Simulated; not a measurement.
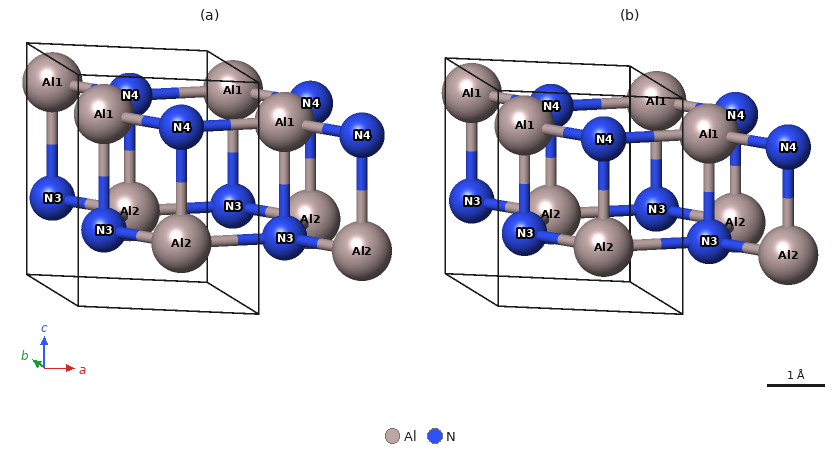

Left: a symmetric starting cell of AlN. Right: the same structure after one change, at the same scale. Style: ball-and-stick. Shown: the cell of the calculation, repeated 2 × 2 × 1 with one cell outlined, slightly off an axis.

Level of theory: DFT PBE, scalar-relativistic, plane waves, PAW. Set-up: plane-wave cutoff 420 eV; k-point mesh 9 × 9 × 6; occupations gaussian; smearing width 0.02 eV; no spin polarisation.

Q: What was changed?

A: The cell is strained by −6.8 % along c and +2.2 % across it (volume −2.7 %), the atoms keeping their fractional coordinates. No relaxation follows. The starting cell wasn't computed here and needn't be at equilibrium, so the pressure needn't be due to the change alone.

Q: How do the computed properties respond?

A: Some distances before and after: Al–N 2.094 → 1.951 Å, Al–N 1.912 → 1.954 Å. The space group stays P6_3/mmc (No. 194). The pressure is 6.9 GPa (not all of it need come from the change, since the unchanged cell can be under pressure at this level too). The principal stresses (compression positive) are 21.0 GPa along c and −0.2 GPa across it. All forces vanish by symmetry.

The PBE single point behind this (4 atoms in its input) took 0.87 s of wall time on one thread (processor not recorded). Command: `dft run input.yaml --threads 1 --pin off --max-ram 1331MiB --backend cpu --events-out ev --progress --plain --runs-dir out`. The program was a development build.
